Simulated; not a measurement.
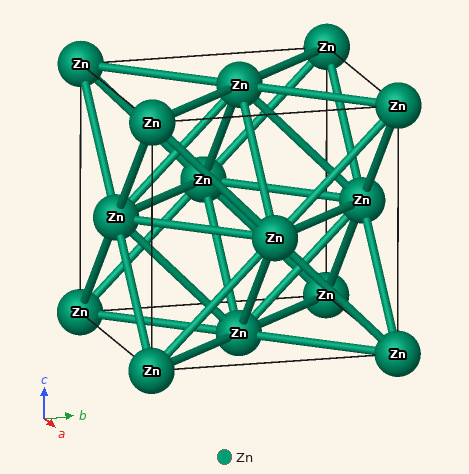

The crystal in a ball-and-stick representation, seen slightly off an axis. The edges of the drawn cell (a repeat of the simulation cell) are marked.

Bonding distances used: Zn–Zn up to 2.98 Å (cut-off distances).

Question: How many atoms are there in one cell?

Answer: 4 (zinc), counting shared atoms by their share.

Question: Describe the connectivity.

Answer: The bonds build a three-dimensional framework.

Question: Name the symmetric structure of which this is a distorted version.

Answer: Strictly the space group is Immm (No. 71, within 0.01 Å). It is a distorted form of a face-centred cubic structure, space group Fm-3m (No. 225) within 0.25 Å: face-centred cubic (Cu type).

The initial geometry was a structure listed in the Materials Project. The cell was then strained or its atoms displaced on purpose. It went into a calculation with the program.

At this level of theory the cell isn't at rest (stretched, at -5 GPa), so its distances can differ from those at equilibrium, the more so the softer the solid.

Run time: the PBEsol single point behind this took 9.2 s (wall time) on one thread (processor not recorded). The program was a development build.
